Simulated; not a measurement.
System: CsH, space group Fm-3m (No. 225).

Structure:
```yaml
crystal:
  lattice:
    - [0.00000, 3.18800, 3.18800]
    - [3.18800, 0.00000, 3.18800]
    - [3.18800, 3.18800, 0.00000]
  atoms:
    - { symbol: Cs, position: [0.00000, 0.00000, 0.00000] }
    - { symbol: H, position: [0.50000, 0.50000, 0.50000] }
```

Method: all atoms of one element of a crystal moved along a line, all else fixed, by plane-wave density functional theory with PAW datasets, free energies less that of the undisturbed cell, pressure positive in compression; scalar-relativistic. Level: r2SCAN, no spin polarisation.

- wave cutoff: 500 eV
- k mesh: 6×6×6
- occupations: Gaussian
- smearing width: 0.05 eV
- k shift: (0, 0, 0) (mesh steps)
- start: as given
- moved element: Cs
- direction: (0, 1, 0) (Cartesian unit vector)

The points at displacement −0.15, −0.05, 0.1 and 0.2 follow from computed ones by symmetry.

Describe the result: the energy change, force along the direction (sum over moved atoms), pressure and gap on the k mesh against displacement. The displacement takes the values −0.200, −0.150, −0.100, −0.050, 0.000, 0.025, 0.050, 0.075, 0.100, 0.125, 0.150, 0.175, 0.200 Å.

The energy change is 0.0125 eV/cell at displacement −0.200 Å and 0.0125 eV/cell at 0.200 Å; the lowest computed point is at displacement 0.000 Å (0.0000 eV/cell). The force along the direction (sum over moved atoms) falls from 0.1310 eV/Å at displacement −0.200 Å to −0.1310 eV/Å at 0.200 Å, and changes sign near 0.000 Å. The pressure goes from 0.104 GPa at displacement −0.200 Å to 0.104 GPa at 0.200 Å, not monotonically, with a low of 0.015 GPa at 0.000 Å. The gap on the k mesh stays open and runs from 2.713 eV at displacement −0.200 Å to 2.713 eV at 0.200 Å, with its least value, 2.681 eV, at 0.000 Å.

```
displacement (Å)  energy change (eV/cell)  force along the direction (sum over moved atoms) (eV/Å)  pressure (GPa)  gap on the k mesh (eV)
          -0.200                   0.0125                                                   0.1310           0.104                   2.713
          -0.150                   0.0069                                                   0.0945           0.064                   2.699
          -0.100                   0.0030                                                   0.0613           0.037                   2.689
          -0.050                   0.0008                                                   0.0301           0.020                   2.683
           0.000                   0.0000                                                   0.0000           0.015                   2.681
           0.025                   0.0002                                                  -0.0150           0.016                   2.681
           0.050                   0.0008                                                  -0.0301           0.020                   2.683
           0.075                   0.0017                                                  -0.0455           0.027                   2.685
           0.100                   0.0030                                                  -0.0613           0.037                   2.689
           0.125                   0.0048                                                  -0.0776           0.049                   2.693
           0.150                   0.0069                                                  -0.0945           0.064                   2.699
           0.175                   0.0095                                                  -0.1123           0.083                   2.705
           0.200                   0.0125                                                  -0.1310           0.104                   2.713
```

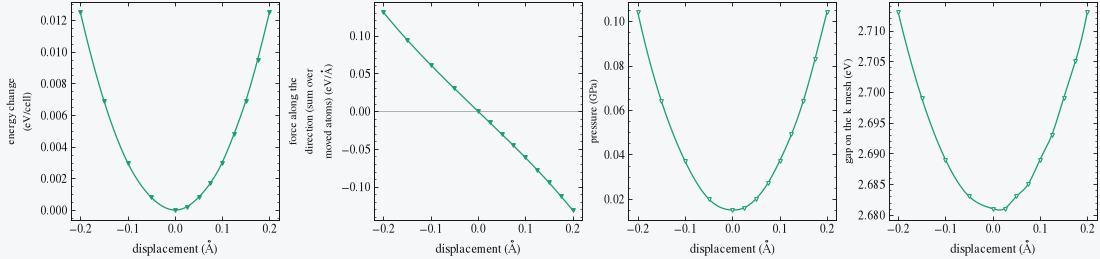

Keep in mind: reference crystal is not relaxed.

Cost: 9 of the runs behind this (r2SCAN single point; inputs of 2 atoms) took 5.9 to 8.7 s of wall time each (median 6.9 s), on one thread of Arm Neoverse V1. Launch command: `dft run input.yaml --threads 1 --pin off --max-ram 2560MiB --backend cpu --events-out ev --progress --plain --runs-dir out`. The hosts were shared, so the times are rough. The program was a development build.
